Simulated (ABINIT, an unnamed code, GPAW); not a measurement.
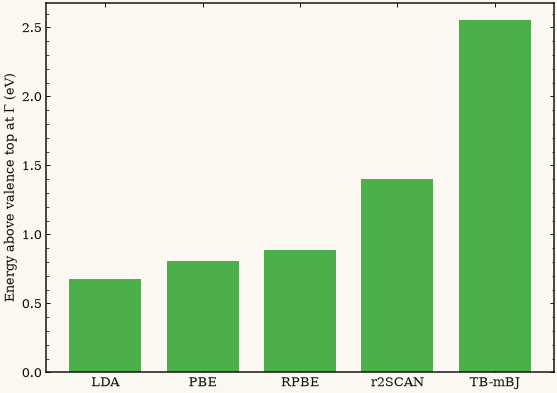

Lowest conduction level at Γ, counted from the valence-band top at Γ, by several methods on one cell of SnO$_{2}$, space group Pnnm, 6 atoms in the cell; a = 4.79 Å, b = 4.87 Å, c = 3.24 Å, α = 90.00°, β = 90.00°, γ = 90.00°. All runs are without spin-orbit coupling and carry no moments.

```
method  program  Γ (eV)
   LDA   ABINIT    0.68
   PBE  unnamed    0.81
  RPBE  unnamed    0.89
r2SCAN  unnamed    1.40
TB-mBJ     GPAW    2.55
```

### What does HSE06 give? It was run as: HSE06, unnamed-code PAW, 4×4×6 k mesh, 420 eV cutoff, Fermi-Dirac smearing of 0.05 eV (unnamed code).

HSE06 gives 2.43 eV at Γ, which is +1.62 eV from PBE at Γ.

### How do the methods rank at Γ?

From low to high: LDA 0.68, PBE 0.81, RPBE 0.89, r2SCAN 1.40, HSE06 2.43, TB-mBJ 2.55 eV. Too close to rank are HSE06 against TB-mBJ (different programs, potentials and cutoffs).

Settings. LDA: JTH PAW LDA v2.0, 6×6×8 k mesh, 626 eV cutoff, Fermi-Dirac smearing of 0.05 eV (ABINIT 10.8.3 (patched build)). PBE: unnamed-code PAW, 6×6×8 k mesh, 420 eV cutoff, Fermi-Dirac smearing of 0.05 eV (unnamed code). RPBE: unnamed-code PAW, 5×5×6 k mesh, 420 eV cutoff, Fermi-Dirac smearing of 0.05 eV (unnamed code). r2SCAN: unnamed-code PAW, 6×6×8 k mesh, 500 eV cutoff, Fermi-Dirac smearing of 0.05 eV (unnamed code). TB-mBJ: GPAW PAW data sets for LDA (gpaw-data 1.2.1), 4×4×6 k mesh, 800 eV cutoff, Fermi-Dirac smearing of 0.05 eV (GPAW).

These are six of the 9 methods that were run on this cell. The runs come from different programs and meshes, which adds differences of its own. The usual form of SnO2 is rutile. LDA, GGA and most meta-GGA functionals understate gaps. RPBE, r2SCAN, HSE06 and TB-mBJ: the PAW data sets were made with another functional. HSE06: the k mesh is thin for exact exchange. TB-mBJ: this is a model potential built to give gaps, with no total energy.

Timing: 6 timed runs behind this (inputs of 6 atoms), on 1 to 2 threads of various AMD EPYC, Arm Neoverse and Intel Xeon processors, plus one NVIDIA H100 GPU for one of the runs. Of these: PBE single point in the unnamed code, 6 s on 2 threads; r2SCAN band structure in the unnamed code, 39 s on one thread; HSE06 band structure in the unnamed code, 2 min on one NVIDIA H100 GPU, with 2 threads. The hosts were shared, and the unnamed code was a development build.
